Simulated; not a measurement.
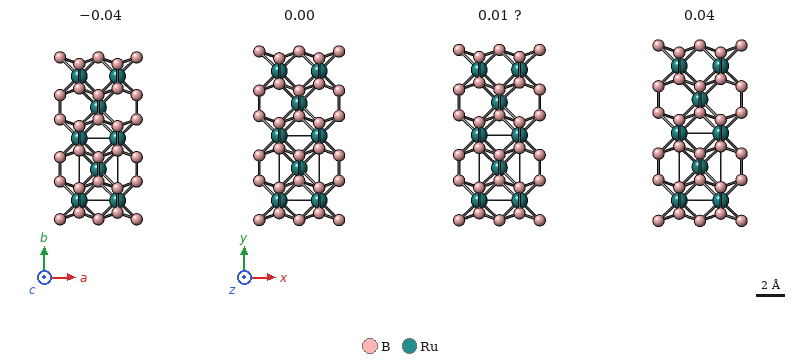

Solid B2Ru (Pmmn): the cell is strained equally along x and y, with the atoms kept at their fractional coordinates. x, y and z are the Cartesian axes of the input. The picture is a ball-and-stick view of the cell of the calculation, repeated 1 × 2 × 2 with one cell outlined, seen along the c axis.

These are results of DFT PBEsol, scalar-relativistic, plane waves, PAW, not measurements. (plane-wave cutoff 420 eV; k-point mesh 16 × 10 × 12; occupations gaussian; smearing width 0.15 eV; no spin polarisation). Energies (free energies at the smearing named) are counted from the relaxed crystal.

```json
{"strain": "−0.040", "energy change (meV/atom)": "71.6"}
{"strain": "−0.030", "energy change (meV/atom)": "39.1"}
{"strain": "−0.020", "energy change (meV/atom)": "16.8"}
{"strain": "0.000", "energy change (meV/atom)": "0.0"}
{"strain": "0.010", "energy change (meV/atom)": "?"}
{"strain": "0.030", "energy change (meV/atom)": "33.6"}
{"strain": "0.040", "energy change (meV/atom)": "58.0"}
```

### One row is withheld. What is its energy?

A straight line between the two neighbours gives 11.2 meV/atom. A cubic through the four nearest rows (−0.020, 0.000, 0.030, 0.040) gives, with Lagrange weights, (−0.1000)(16.8) + (0.7500)(0.0) + (0.6000)(33.6) + (−0.2500)(58.0) = 4.0 meV/atom. The calculation gives 4.0 meV/atom, so the cubic is right to the digits shown and the straight line 7.2 meV/atom too high, as the curve bends upwards here.

The whole profile:

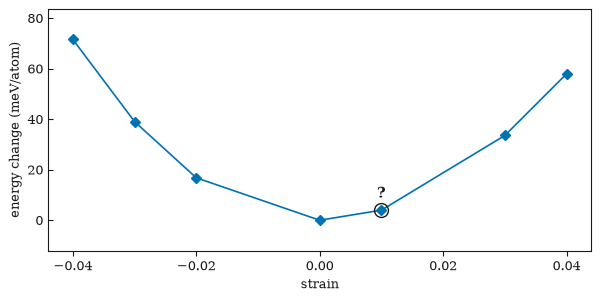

Run times: 7 of the runs behind this (PBEsol single point; inputs of 6 atoms) needed 25 to 38 s of wall time each (median 29 s), on one thread of Intel Xeon Platinum 8259CL (Skylake/Cascade Lake). Launch command: `dft run input.yaml --threads 1 --pin off --max-ram 2560MiB --backend cpu --events-out ev --progress --plain --runs-dir out`. The hosts were shared, so the times are rough. The program was a development build.
